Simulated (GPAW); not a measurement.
**AlAs: density, localisation and related maps**

```xyz
8
Lattice="5.6608 0.0000 0.0000 0.0000 0.0000 -5.6608 0.0000 5.6608 0.0000" Properties=species:S:1:pos:R:3 pbc="T T T"
As    4.2456    1.4152   -4.2456
As    1.4152    4.2456   -4.2456
As    1.4152    1.4152   -1.4152
As    4.2456    4.2456   -1.4152
Al    2.8304    0.0000   -2.8304
Al    0.0000    2.8304   -2.8304
Al    0.0000    0.0000    0.0000
Al    2.8304    2.8304    0.0000
```

Space group F-43m; computed pressure about 3 GPa in this cell.

The calculation used GPAW 26.7.0, Kohn-Sham DFT of a periodic cell, PBE, GPAW PAW data sets (gpaw-data 1.2.1).

The density is the valence pseudo-density of a PAW calculation; it isn't the true density close to the nuclei.

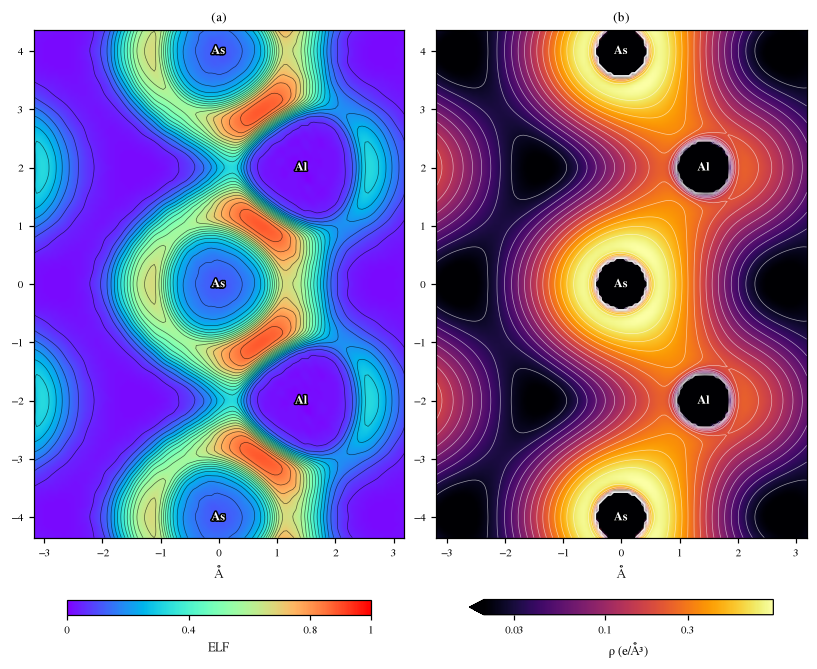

Figure 1. (a) ELF; (b) valence electron density on the (011) plane of the conventional cell.

**Describe what can be read from this map.**

The plane passes through As and Al nuclei. Al–As (2.45 Å): the density is about 0.48 e/Å³ at the midpoint; the ELF peaks at about 0.90 between the atoms (localised, covalent bonding). Between the atoms the lowest density in this plane is 0.02 e/Å³.

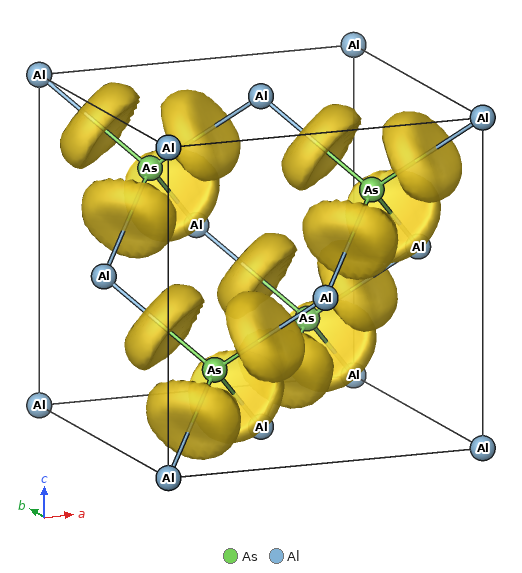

Figure 2. Isosurface of the ELF at 0.7 (yellow), seen slightly off an axis. Core shells and regions of very low density are left out. Sticks mark near contacts.

**Where are the electrons localised?**

At this value the surface marks out 16 regions between bonded Al–As atoms (shared pairs), counted in one cell of 8 atoms. Regions shared between cells count once.

**Does the calculation make it a metal, or give it a gap?**

It is gapped, with a Kohn–Sham gap of 1.4 eV on the k-point mesh, an upper bound to the gap of this method.

Time and hardware: the PBE single point behind this (2 atoms in its input) needed 10 s of wall time on one thread of Arm Neoverse V1. The host was shared, so the time is rough.
